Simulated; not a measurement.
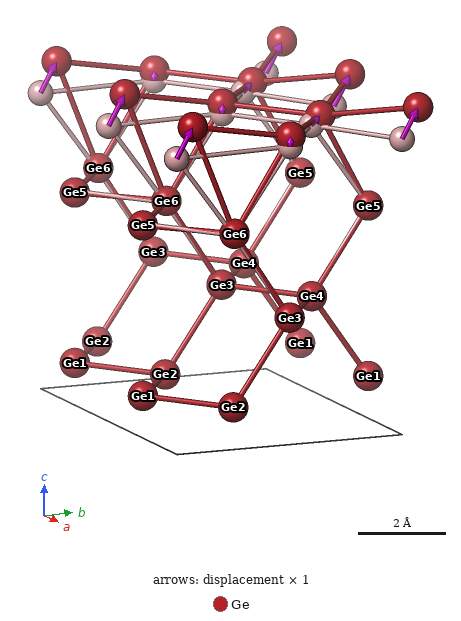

A constrained relaxation of a slab of composition Ge (cut from the Fd-3m phase). The starting structure is drawn faded, the final one solid; purple arrows show the displacements, at their true length.

A ball-and-stick model of the 2 × 1 repeat of the cell, outlined in the plane, without the vacuum, seen slightly off an axis.

Case: Ge put at a hollow Ge-Ge-Ge site. The slab is the (1 1 0) face of Ge with Ge on it. 4 atoms are held fixed.

All numbers below come from an electronic-structure code, DFT PBEsol, scalar-relativistic, plane waves, PAW. Set-up: plane-wave cutoff 420 eV; k-point mesh 7 × 5 × 1; occupations gaussian; smearing width 0.1 eV; no spin polarisation; dipole correction; atoms relaxed in a fixed cell; force threshold 0.03 eV/Å; at most 70 steps.

Question: Describe the change and its energy.

Answer: After 6 accepted moves (7 points after the start) the energy has fallen by 0.982 eV per cell of the calculation. The largest force component left free by the constraints goes from 2.1 to 0.026 eV/Å. 1 step only repeated the SCF at the same geometry. The atom that moves furthest is a Ge atom (0.83 Å at 29° to the normal (+c side)). The lattice vectors keep their values. Some distances before and after: Ge–Ge 2.401 → 2.817 Å, Ge–Ge 2.860 → 2.500 Å, Ge–Ge 2.448 → 2.605 Å, Ge–Ge 2.440 → 2.571 Å. Among the angles between lasting bonds that change: Ge–Ge–Ge 111.4° → 94.1°, Ge–Ge–Ge 69.0° → 81.9°, Ge–Ge–Ge 177.8° → 168.4°.

Limits of the set-up: the periodic images lie only 4.0 Å apart, so the values are limited by the cell's size.

Run time: the PBEsol relaxation behind this (9 atoms in its input) took 3.5 min of wall time on 2 threads of Arm Neoverse V2, with a peak memory of 1 GiB. The command was `dft run input.yaml --threads 2 --pin off --max-ram 5120MiB --backend cpu --events-out ev --progress --plain --runs-dir out`. The host was shared, so the time is rough. The program was a development build.
